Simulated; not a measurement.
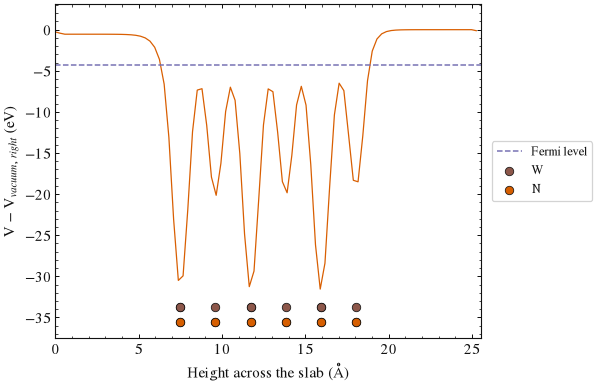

Plane-averaged electrostatic potential energy of an electron across the slab; circles at the bottom mark the heights of the atoms.

Input of the run:

```
crystal:
  lattice:
    - [4.2161367374, 0.0, 0.0]
    - [0.0, 4.2161367374, 0.0]
    - [0.0, 0.0, 25.5403418435]
  atoms:
    - { symbol: W, position: [0.5, 0.0, 0.2936530782] }
    - { symbol: W, position: [0.0, 0.5, 0.2936530782] }
    - { symbol: "N", position: [0.5, 0.5, 0.2936530782] }
    - { symbol: "N", position: [0.0, 0.0, 0.2936530782] }
    - { symbol: W, position: [0.5, 0.5, 0.3761918469] }
    - { symbol: "N", position: [0.5, 0.0, 0.3761918469] }
    - { symbol: "N", position: [0.0, 0.5, 0.3761918469] }
    - { symbol: W, position: [0.5, 0.0, 0.4587306156] }
    - { symbol: W, position: [0.0, 0.5, 0.4587306156] }
    - { symbol: "N", position: [0.5, 0.5, 0.4587306156] }
    - { symbol: "N", position: [0.0, 0.0, 0.4587306156] }
    - { symbol: W, position: [0.5, 0.5, 0.5412693844] }
    - { symbol: "N", position: [0.5, 0.0, 0.5412693844] }
    - { symbol: "N", position: [0.0, 0.5, 0.5412693844] }
    - { symbol: W, position: [0.5, 0.0, 0.6238081531] }
    - { symbol: W, position: [0.0, 0.5, 0.6238081531] }
    - { symbol: "N", position: [0.5, 0.5, 0.6238081531] }
    - { symbol: "N", position: [0.0, 0.0, 0.6238081531] }
    - { symbol: W, position: [0.5, 0.5, 0.7063469218] }
    - { symbol: "N", position: [0.5, 0.0, 0.7063469218] }
    - { symbol: "N", position: [0.0, 0.5, 0.7063469218] }
basis:
  ecutwfc: 420
kpoints:
  mp_grid: { grid: [8, 8, 1] }
hamiltonian:
  xc: pbe
scf:
  occupations: { method: gaussian, width: 0.1 }
output:
  forces: true
  stress: true
  eigenvalues: true
efield:
  axis: 3
  dipole_correction: true
  ramp_width: 0.04
```

Run as:
```bash
dft run input.yaml --threads 2 --pin off --max-ram 5120MiB --backend cpu --events-out ev --progress --plain --runs-dir out
```

> What is the work function?

The work function is 4.35 eV at the right face and 3.80 eV at the left.

> Do the two faces differ, and what does that say about the slab's dipole?

The vacuum level is 0.55 eV higher at the right than at the left, so the slab carries a dipole along its normal; the ramp in the vacuum, at or near the edge of the plot, is the dipole correction that keeps each side flat.

> How thick are slab and vacuum?

The outermost atoms are 10.5 Å apart, which leaves 15.0 Å of vacuum in a cell 25.5 Å high.

The atoms aren't at rest in this cell (largest force 3.2 eV/Å), so the relaxed material can differ. Spin-orbit coupling is left out, which matters for W.

Timing: the PBE single point behind this (21 atoms in its input) took 15 s on 2 threads of AMD EPYC 9R45 (Zen 5), with a peak memory of 1.2 GiB. The host was shared with other jobs. The program was a development build.
